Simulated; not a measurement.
**Run report: GePt, field-gradient calculation (part 1 of 2)**

GePt (Pnma, 8 atoms in the cell), computed with DFT, PBE, plane-wave PAW, default files, with spin-orbit coupling.

The structure derives from a Materials Project entry. It belongs to a series of runs on one base structure; here: spin-orbit coupling. Figures and captions count atoms from 1; the log counts them from 0 in places.

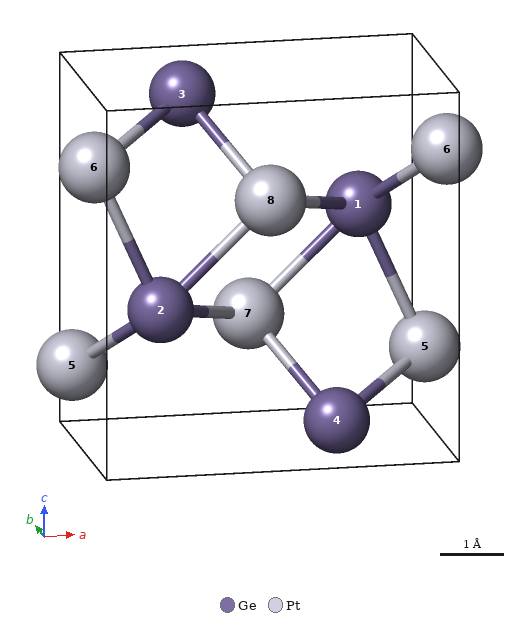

**Figure 1.** The structure as given in the input (ball-and-stick view of the cell of the calculation, seen slightly off an axis; atoms are numbered from 1 in the order of the input). Near neighbours in the crystal (not all of them lie inside the picture): Ge has 6 Pt at 2.48 to 2.68 Å; Pt has 6 Ge at 2.48 to 2.68 Å.

## Summary

- outcome: converged
- space group (tolerance 0.01 Å): Pnma (62)
- electrons treated: 128
- free energy: −67414.3227 eV
- Fermi energy: 17.622 eV
- net moment of the cell: 0.00 μB
- integrated absolute moment: 0.00 μB
- pressure: 4.57 GPa
- field gradient V_zz (10²¹ V/m²): Ge −7.13, Ge −7.13, Ge −7.13, Ge −7.13, Pt 4.56, Pt 4.56, Pt 4.56, Pt 4.56
- largest force (length of the vector): 0.095 eV/Å
- hardware: 1 thread of Intel Xeon @ 2.50GHz (Skylake/Cascade Lake), 189 GiB of memory available, shared host
- wall time: 13 min
- peak memory: 2.3 GiB

## Input file
```yaml
crystal:
  lattice:
    - [5.75601262, 0.0, 0.0]
    - [0.0, 3.73003181, 0.0]
    - [0.0, 0.0, 6.11156387]
  atoms:
    - { symbol: Ge, position: [0.81393216, 0.75, 0.58801286] }
    - { symbol: Ge, position: [0.18606784, 0.25, 0.41198714] }
    - { symbol: Ge, position: [0.31393216, 0.75, 0.91198714] }
    - { symbol: Ge, position: [0.68606784, 0.25, 0.08801286] }
    - { symbol: Pt, position: [0.00185184, 0.75, 0.19270886] }
    - { symbol: Pt, position: [0.99814816, 0.25, 0.80729114] }
    - { symbol: Pt, position: [0.50185184, 0.75, 0.30729114] }
    - { symbol: Pt, position: [0.49814816, 0.25, 0.69270886] }
kpoints:
  mp_grid: { grid: [6, 9, 6] }
scf:
  occupations: { method: fermi_dirac, width: 0.05 }
hamiltonian:
  xc: pbe
  pseudopotentials: { kind: paw_fr }
output:
  forces: true
  stress: true
  populations: true
  efg: { quadrupole_moments_barn: { Ge: -0.196 }, contact_densities: true }
magnetization:
  noncollinear: true
  spin_orbit: true
```

Run as:
```bash
dft run input.yaml --threads 1 --pin off --max-ram 3072MiB --backend cpu --events-out ev --progress --plain --runs-dir out
```

## Output
```
Engine: dft, x86_64-unknown-linux-gnu
Pseudopotentials: kind: paw_fr
Pseudopotential: Ge, paw_fr, valence charge 14, recommended cutoff 420 eV (normal), Ge.paw#standard-fr
Pseudopotential: Pt, paw_fr, valence charge 18, recommended cutoff 420 eV (normal), Pt.paw#standard-fr
Functional definition: PBE
  parameter kappa = 0.804
  parameter beta = 0.06672455060314922
  exchange = pbe_x(kappa = kappa, mu = beta*pi^2/3)
  correlation = pbe_c(beta = beta)
non-collinear run that drives no moment, with spin-orbit: no starting moment large enough to seed its density (crystal.atoms[].spin), no starting occupations that ask for one, no magnetisation constraint and no magnetic field, so the semilocal B_xc is pinned to zero
Crystal: 8 atoms, lattice volume = 131.216 Å³
Basis set: ecut = 420 eV, 2567 PW (Γ), exchange–correlation on 80×50×90 points (8 copies of the dense FFT grid, shifted against one another)
Bands: 154, of which v1, the nominal top of the filled ones, is band 128 counted from 1 (127 counted from 0)
Symmetry: 8 space group operations + 8 with time reversal
Magnetic group: BNS 62.442 (UNI 540), of the structure as read, at distance tolerance 5.1e-5 Å
k-points: 80 of 324
Projection manifold: j_resolved (fully-relativistic pseudo-atomic orbitals)
Non-local potential: Ge, projectors of the file, l = 0: 2, l = 1: 4, l = 2: 6, l = 3: 2
Non-local potential: Pt, projectors of the file, l = 0: 3, l = 1: 4, l = 2: 4, l = 3: 2
PAW form: soft (Blöchl's): semilocal exchange-correlation on the pseudo side does not see the compensation charge
PAW one-centre angular grid: Ge, 590 points (default); XC on 64 Gauss nodes
PAW one-centre angular grid: Pt, 590 points (default); XC on 64 Gauss nodes
Initial density: superposition of atomic densities (chi_scale 0.1, normalization cell, long waves kept (reshape's long-wave potential 0.00 eV rms))
Initial wavefunctions: pseudopotential atomic-orbital guess
Functional: x = pbe(κ = 0.804, μ = 0.2195149727645171), c = pbe(β = 0.06672455060314922)
SCF iter   1: F=—  HF=-67418.238987 eV  |F-HF|=—  |Δ(HF+E_count)|=         —  Δρ=1.03e-1  dr2=1.84e1  dr2_m=0.00e0 (ungated)  ethr=3.10e-3  |M|=0.00e0 ∫|m|=0.00e0 μB  |m|>n=0.0e0 m-floor=0.0e0 τ_xc=0.0e0  β_m=0.30  ⟨swp⟩=5.2  Hψ=24666  notcnv=0  defer=372
preconditioner: auto → Kerker (q_TF=auto, 2.717 Å⁻¹)  [metal: Δε(μ)=0.017 eV  Ē_g=17.557 eV  σ=0.050 eV  W_gap=0.08  n_scr=42 (ndim 8)  ℏωp=31.8 eV  f_vac=0.000  D(μ)=3.16/eV (n_scr^D=20)]
spin=Noncollinear: Kerker preconditioning applied to the charge; magnetization (m_x, m_y, m_z) channels mix plain (no charge-response kernel on spin).
SCF iter   2: F=—  HF=-67415.394683 eV  |F-HF|=—  |Δ(HF+E_count)|=    2.84e0  Δρ=5.74e-2  dr2=5.29e0  dr2_m=0.00e0 (ungated)  ethr=3.10e-3  |M|=0.00e0 ∫|m|=0.00e0 μB  |m|>n=0.0e0 m-floor=0.0e0 τ_xc=0.0e0  β_m=0.46  ⟨swp⟩=2.0  Hψ=9009  notcnv=0  defer=1194
SCF iter   3: F=—  HF=-67414.297634 eV  |F-HF|=—  |Δ(HF+E_count)|=    1.10e0  Δρ=1.42e-2  dr2=1.21e-1  dr2_m=0.00e0 (ungated)  ethr=3.10e-3  |M|=0.00e0 ∫|m|=0.00e0 μB  |m|>n=0.0e0 m-floor=0.0e0 τ_xc=0.0e0  β_m=0.69  ⟨swp⟩=2.2  Hψ=7966  notcnv=0  defer=1194
SCF iter   4: F=—  HF=-67414.327631 eV  |F-HF|=—  |Δ(HF+E_count)|=   3.00e-2  Δρ=3.14e-3  dr2=1.14e-2  dr2_m=0.00e0 (ungated)  ethr=9.48e-5  |M|=0.00e0 ∫|m|=0.00e0 μB  |m|>n=0.0e0 m-floor=0.0e0 τ_xc=0.0e0  β_m=0.63  ⟨swp⟩=3.0  Hψ=12268  notcnv=0  defer=1314
SCF iter   5: F=—  HF=-67414.322461 eV  |F-HF|=—  |Δ(HF+E_count)|=   5.17e-3  Δρ=1.18e-3  dr2=2.10e-3  dr2_m=0.00e0 (ungated)  ethr=8.88e-6  |M|=0.00e0 ∫|m|=0.00e0 μB  |m|>n=0.0e0 m-floor=0.0e0 τ_xc=0.0e0  β_m=0.82  ⟨swp⟩=2.5  Hψ=10557  notcnv=0  defer=1314
SCF iter   6: F=—  HF=-67414.322899 eV  |F-HF|=—  |Δ(HF+E_count)|=   4.37e-4  Δρ=4.96e-4  dr2=4.01e-4  dr2_m=0.00e0 (ungated)  ethr=1.64e-6  |M|=0.00e0 ∫|m|=0.00e0 μB  |m|>n=0.0e0 m-floor=0.0e0 τ_xc=0.0e0  β_m=0.91  ⟨swp⟩=2.6  Hψ=9625  notcnv=0  defer=1314
SCF iter   7: F=—  HF=-67414.322995 eV  |F-HF|=—  |Δ(HF+E_count)|=   9.65e-5  Δρ=1.35e-4  dr2=3.30e-5  dr2_m=0.00e0 (ungated)  ethr=3.13e-7  |M|=0.00e0 ∫|m|=0.00e0 μB  |m|>n=0.0e0 m-floor=0.0e0 τ_xc=0.0e0  β_m=0.95  ⟨swp⟩=2.2  Hψ=8075  notcnv=0  defer=1314
SCF iter   8: F=—  HF=-67414.322719 eV  |F-HF|=—  |Δ(HF+E_count)|=   2.76e-4  Δρ=3.42e-5  dr2=1.95e-6  dr2_m=0.00e0 (ungated)  ethr=2.58e-8  |M|=0.00e0 ∫|m|=0.00e0 μB  |m|>n=0.0e0 m-floor=0.0e0 τ_xc=0.0e0  β_m=0.98  ⟨swp⟩=2.0  Hψ=7707  notcnv=0  defer=1314
SCF iter   9: F=-67414.322719 eV  HF=-67414.322719 eV  |F-HF|=7.79e-8  |Δ(HF+E_count)|=   5.05e-7  Δρ=7.39e-6  dr2=9.38e-8  dr2_m=0.00e0 (ungated)  ethr=7.81e-11  |M|=0.00e0 ∫|m|=0.00e0 μB  |m|>n=0.0e0 m-floor=0.0e0 τ_xc=0.0e0  ⟨swp⟩=8.1  Hψ=29191  notcnv=0
SCF 1 converged in 9 iterations: F = -67414.322719 eV  dr2 = 9.38e-8
  greatest PAW one-centre occupation: 1.000 electrons in one spin orbital (limit 2), on the Pt atom at site 5 (counted from 0), in its partial waves of l = 0
```

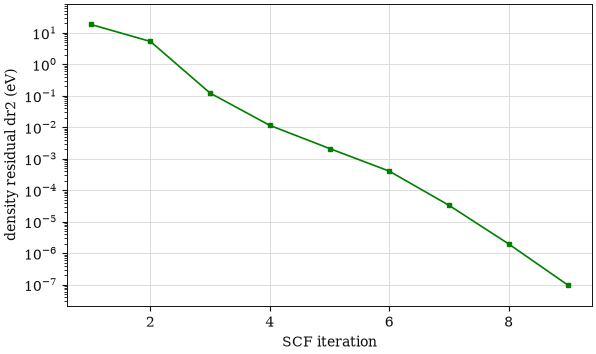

**Figure 2.** Convergence of the self-consistent field: density residual dr2 against the SCF iteration. The residual falls at every step.

```
SCF converged after 9 iterations
Magnetization: |M| = 0.0000 μB,  M = (+0.0000, +0.0000, +0.0000) μB
Absolute magnetization: 0.0000 μB (∫|m|)
  site 0: m = (+0.0000, +0.0000, +0.0000) μB, |m| = 0.0000 μB  (R = 1.02 Å)
  site 1: m = (+0.0000, +0.0000, +0.0000) μB, |m| = 0.0000 μB  (R = 1.02 Å)
  site 2: m = (+0.0000, +0.0000, +0.0000) μB, |m| = 0.0000 μB  (R = 1.02 Å)
  site 3: m = (+0.0000, +0.0000, +0.0000) μB, |m| = 0.0000 μB  (R = 1.02 Å)
  site 4: m = (+0.0000, +0.0000, +0.0000) μB, |m| = 0.0000 μB  (R = 1.02 Å)
  site 5: m = (+0.0000, +0.0000, +0.0000) μB, |m| = 0.0000 μB  (R = 1.02 Å)
  site 6: m = (+0.0000, +0.0000, +0.0000) μB, |m| = 0.0000 μB  (R = 1.02 Å)
  site 7: m = (+0.0000, +0.0000, +0.0000) μB, |m| = 0.0000 μB  (R = 1.02 Å)
Free energy (F): -67414.322719 eV
Harris-Foulkes:  -67414.322719 eV  (|F-HF|=7.79e-8)
Internal energy: -67414.306018 eV  (E = F + TS)
E sigma→0 (E₀):  -67414.314369 eV
Entropy (-TS):   -0.016701 eV (-2.088 meV/atom)
Fermi energy:    17.621578 eV
--- Per-component energies (eV) ---
  E_band       = -1122.299916
  E_kinetic    = 3004.591899
  E_local      = -15129.671083  (includes V_loc(G=0)·N_el)
  E_nonlocal   = 2425.614796
  E_hartree    = 6221.983431
  E_xc         = -1354.786532
  E_vxc        = -1477.493337  (∫ρ·V_xc dr)
  E_paw        = -46004.009704  (= ΣΔE_a)
  E_vpaw       = -2389.307720  (= ΣTr[D̂ρ^β])
  E_aug_tail   = 0.001882  (compensation charges beyond the density's cutoff)
  E_ewald      = -16578.030706
  E_smearing   = -0.016701  (= −TS)
  E_closure    = 0.000000  (closes the sum)
  Σ components = -67414.322719   (vs F -67414.322719, Δ=0.00e0)
--- Forces (eV/Å), atoms counted from 1 ---
  atom   1  Ge     0.05550195     0.00000000     0.05172456
  atom   2  Ge    -0.05550195    -0.00000000    -0.05172456
  atom   3  Ge     0.05550195     0.00000000    -0.05172456
  atom   4  Ge    -0.05550195    -0.00000000     0.05172456
  atom   5  Pt    -0.07283361     0.00000000    -0.06108321
  atom   6  Pt     0.07283361    -0.00000000     0.06108321
  atom   7  Pt    -0.07283361    -0.00000000     0.06108321
  atom   8  Pt     0.07283361     0.00000000    -0.06108321
  max |Σ_I F_I| component: 1.39e-17 eV/Å
--- Stress (GPa, compression-positive) ---
        4.789218       0.000000      -0.000000
        0.000000       4.110966       0.000000
       -0.000000       0.000000       4.814846
  P = ⅓ Tr σ = 4.5717 GPa (45.717 kbar)
--- PAW observables at the nuclei: V_zz in 10²¹ V/m², potentials from the cell's mean, atoms counted from 1 ---
  atom   1  Ge V_zz =    -7.129061   η = 0.9646   by run symmetry: allowed   C_q = +33.7865 MHz
            electrostatic potential = -4332.740438 V   contact ρ = 210410.595323 e/Å³
  atom   2  Ge V_zz =    -7.129061   η = 0.9646   by run symmetry: allowed   C_q = +33.7865 MHz
            electrostatic potential = -4332.740438 V   contact ρ = 210410.595323 e/Å³
  atom   3  Ge V_zz =    -7.129061   η = 0.9646   by run symmetry: allowed   C_q = +33.7865 MHz
            electrostatic potential = -4332.740438 V   contact ρ = 210410.595323 e/Å³
  atom   4  Ge V_zz =    -7.129061   η = 0.9646   by run symmetry: allowed   C_q = +33.7865 MHz
            electrostatic potential = -4332.740438 V   contact ρ = 210410.595323 e/Å³
  atom   5  Pt V_zz =    +4.562096   η = 0.1589   by run symmetry: allowed
            electrostatic potential = -16199.073273 V   contact ρ = 12210800.616263 e/Å³
  atom   6  Pt V_zz =    +4.562096   η = 0.1589   by run symmetry: allowed
            electrostatic potential = -16199.073273 V   contact ρ = 12210800.616263 e/Å³
  atom   7  Pt V_zz =    +4.562096   η = 0.1589   by run symmetry: allowed
            electrostatic potential = -16199.073273 V   contact ρ = 12210800.616263 e/Å³
  atom   8  Pt V_zz =    +4.562096   η = 0.1589   by run symmetry: allowed
            electrostatic potential = -16199.073273 V   contact ρ = 12210800.616263 e/Å³
--- Band table (eV; the first three rows and the last of 80) ---
```
